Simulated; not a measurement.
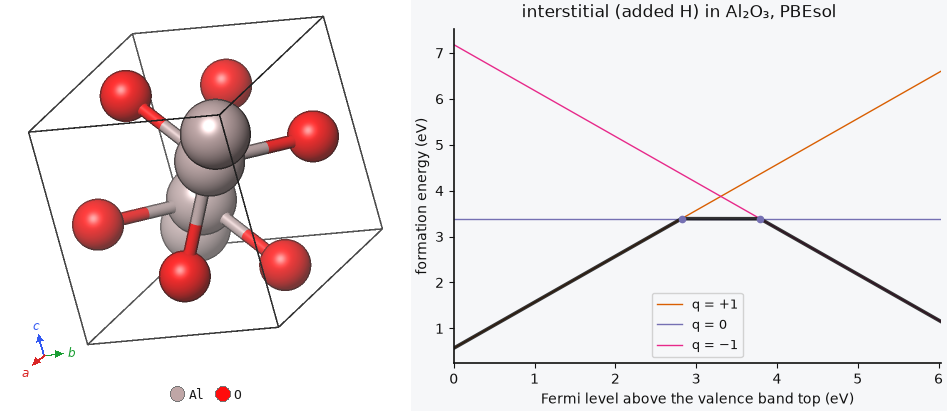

The plot gives the computed formation energy of each charge state against the Fermi level for interstitial (added H) in Al₂O₃. The thick line follows the lowest charge state; the axis spans the host's computed gap. The cell is drawn beside the plot.

Cell as given: a = 5.140 Å, b = 5.140 Å, c = 5.140 Å, α = 55.34°, β = 55.34°, γ = 55.34°; 10 atoms.

How it was computed, with an electronic-structure code: charge states of a point defect in a periodic supercell, each relaxed, energies over the elements' standard states with the Fermi level at the host's valence band top, point-charge and potential alignment terms added, no band filling term, levels over that top; plane waves with PAW datasets; energies extrapolated to zero smearing. Level: PBEsol, allowed.

- host atoms in supercell: 40
- wave cutoff: 420 eV
- k mesh: 2×2×2
- occupations: Gaussian
- smearing width: 0.01 eV
- k shift: (0.5, 0.5, 0.5) (mesh steps)
- start displacement: 0 Å
- defect kind: interstitial
- added element: H
- defect place: (0, 0, 0) (fraction of the host cell vector)
- host gap: 6.03 eV
- static dielectric xx yy zz: (9.72, 9.72, 11.81)

**Where do the charge transition levels lie?**

The stable charge changes at 2.83 eV (+1/0) and 3.79 eV (0/−1) above the valence band top.

**Which charge is stable in p-type, intrinsic and n-type conditions?**

Of the charges run, the lowest is +1 at the valence band top, 0 at mid-gap and −1 at the conduction band bottom, 6.03 eV higher.

Limits of the calculation: charged cell in a neutralising background; coarse k mesh; potential alignment in doubt; small supercell; symmetry that the supercell leaves at the site kept.

The computed values:

| charge | formation energy with the Fermi level at the valence band top (eV) |
| --- | --- |
| +1 | 0.57 |
| 0 | 3.39 |
| −1 | 7.18 |

Wall-clock times: PBEsol single point (40 atoms), 3.5 s on 4 threads of Arm Neoverse N1; PBEsol relaxation (3 runs, 41 atoms), 14 to 24 s each on 4 threads of Intel Xeon Platinum 8259CL (Skylake/Cascade Lake). Launch command: `dft run input.yaml --threads 4 --pin off --max-ram 10240MiB --backend cpu --events-out ev --progress --plain --runs-dir out`. The times give a sense of scale, and aren't a controlled comparison. The machines were shared with other jobs. The program was a development build.
